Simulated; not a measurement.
**A Fermi-surface study of ScGa₃ (Pm-3m)**

The calculation's input:

```yaml
crystal:
  lattice:
    - [4.095, 0.0, 0.0]
    - [0.0, 4.095, 0.0]
    - [0.0, 0.0, 4.095]
  atoms:
    - { symbol: Sc, position: [0.0, 0.0, 0.0] }
    - { symbol: Ga, position: [0.0, 0.5, 0.5] }
    - { symbol: Ga, position: [0.5, 0.0, 0.5] }
    - { symbol: Ga, position: [0.5, 0.5, 0.0] }
basis:
  ecutwfc: 420
kpoints:
  mp_grid: { grid: [10, 10, 10] }
hamiltonian:
  xc: pbe
scf:
  occupations: { method: gaussian, width: 0.05 }
output:
  forces: true
  eigenvalues: true
  eigenstates:
    nscf_kmesh: { grid: [24, 24, 24] }
    top_band: c12
    de_dk: true
    localisation: true
  stress: true
checkpoint:
  write: ck
  compress: false
  write_wavefunctions: false
  write_every: 100000
magnetization:
  noncollinear: true
  spin_orbit: true
```

Launched as:

```sh
dft run input.yaml --threads 1 --pin off --max-ram 3072MiB --backend cpu --events-out ev --progress --plain --runs-dir out
```

Method: DFT PBE, spin-orbit coupling, plane waves, PAW; levels and slopes on a dense k mesh at the converged density. Non-magnetic. With an inversion centre and no moment every band is doubly degenerate; a pair is shown and named once. The levels come from a k mesh of 24×24×24 points. The geometry was not relaxed.

Part 1: The sheets

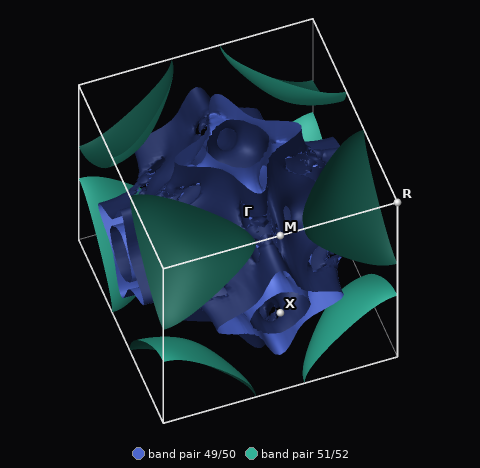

Computed Fermi surface of this crystal. Each colour is one band. The brighter face of a sheet looks towards empty states.

Question: Describe the Fermi surface sheet by sheet.

Answer: Two doubly degenerate bands cross the Fermi level; this is a three-dimensional metal.

Band pair 49/50: an open hole network that joins neighbouring zones in all directions (19 % of the zone).
Band pair 51/52: one electron pocket centred at R (19 % of the zone).
A pocket cut by a face of the zone is counted once with the part on the opposite face.

Question: What does the calculation give for N(E_F) and the Drude plasma frequency?

Answer: The density of states at the Fermi level is 2.2 states/eV per primitive cell. The intraband plasma frequency is 6.4 eV in all directions.

Part 2: Weight on the atoms

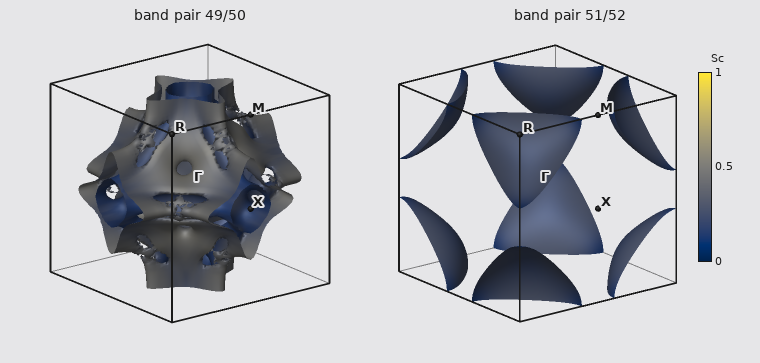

Fermi surface of this crystal, coloured by the weight of the states on Sc (Voronoi cells).

Question: On which elements do the states at the Fermi level lie?

Answer: Band pair 49/50: Ga (64 %) and Sc (36 %). Band pair 51/52: Ga (74 %) and Sc (26 %).

Part 3: Speeds

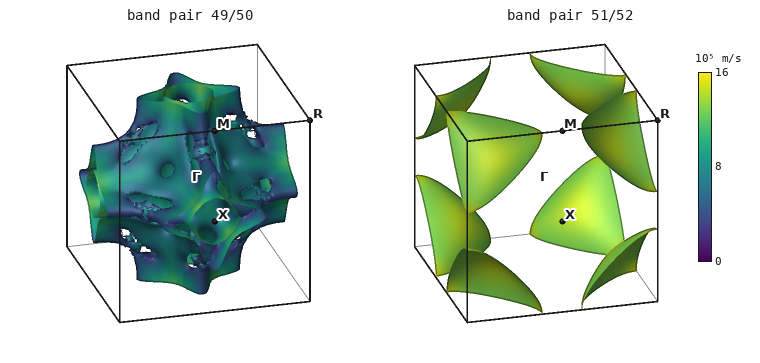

Fermi surface of this crystal, coloured by the Fermi speed.

Question: How fast are the electrons on each sheet?

Answer: Band pair 49/50: 3.7 to 11 × 10⁵ m/s over most of the sheet, 6.5 × 10⁵ m/s on average over states. Band pair 51/52: 13 to 14 × 10⁵ m/s over most of the sheet, 13 × 10⁵ m/s on average over states.

Question: Which of these bands adds most to the density of states at the Fermi level?

Answer: Band pair 49/50, with 1.9 of 2.2 states/eV per cell.

Part 4: Quantum oscillations

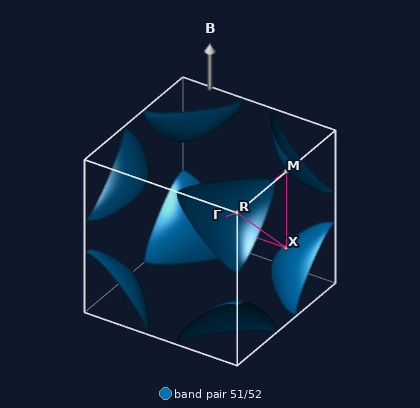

A band of this crystal with a closed pocket at the Fermi level (other bands may have more); the arrow B points along ⟨100⟩. One band is drawn. The brighter face of a sheet looks towards empty states. Conventional cell: a = 4.09 Å, b = 4.09 Å, c = 4.09 Å, α = 90.00°, β = 90.00°, γ = 90.00°.

Question: Estimate the largest cross-section normal to ⟨100⟩, and the quantum-oscillation frequency for a field along ⟨100⟩, of the pocket of band pair 51/52 at R.

Answer: The electron pocket of band pair 51/52 at R: about 0.98 Å⁻², so F = ħA/2πe ≈ 10 kT; it holds 0.38 electrons per cell.

Part 5: Cuts and bands

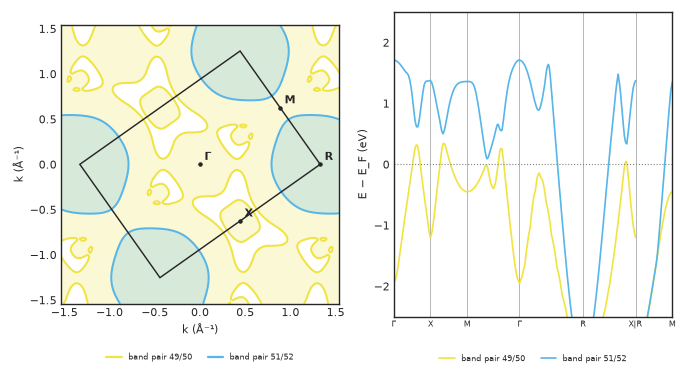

This crystal: cut through the Fermi surface in the plane through Γ, R and M, filled states shaded, and the bands that cross the Fermi level.

Question: Give each band's level at the labelled points, in eV from the Fermi level.

Answer:
| band | Γ | R | M | X |
| --- | --- | --- | --- | --- |
| band pair 49/50 | −1.95 | below | −0.45 | −1.20 |
| band pair 51/52 | +1.71 | below | +1.36 | +1.37 |

Negative values are filled states; "above" and "below" lie outside the plotted window.

Necks and pockets thinner than about two mesh steps aren't resolved, so separate pockets may in truth be joined.

The run (self-consistency and the dense mesh) took 3.6 min on 1 thread of Intel(R) Xeon(R) 6975P-C (Granite Rapids), on a shared host, peak memory 1.8 GiB.
